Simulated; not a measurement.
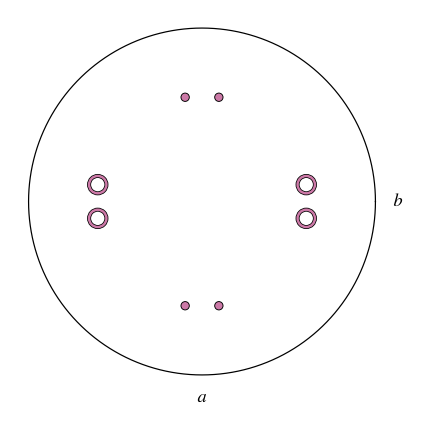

Stereographic projection: filled dots lie in the upper hemisphere, open rings in the lower. The c axis points at the viewer. The poles are all faces of one general form. Computed from the symmetry operations of a computed or model structure of composition InCuTe2.

Question: Identify the point group and its elements.

Answer: -42m (D2d), order 8, tetragonal system: one −4 axis, two twofold axes, two mirror planes.

Question: Which physical properties does it allow?

Answer: It is not centrosymmetric; not polar, but piezoelectricity is allowed; it is not chiral.

Time and hardware: the PBEsol single point behind this (4 atoms in its input) took 56 s (wall time) on 4 threads of Arm Neoverse N1, with a peak memory of 0.88 GiB. The host was shared, and the program was a development build.
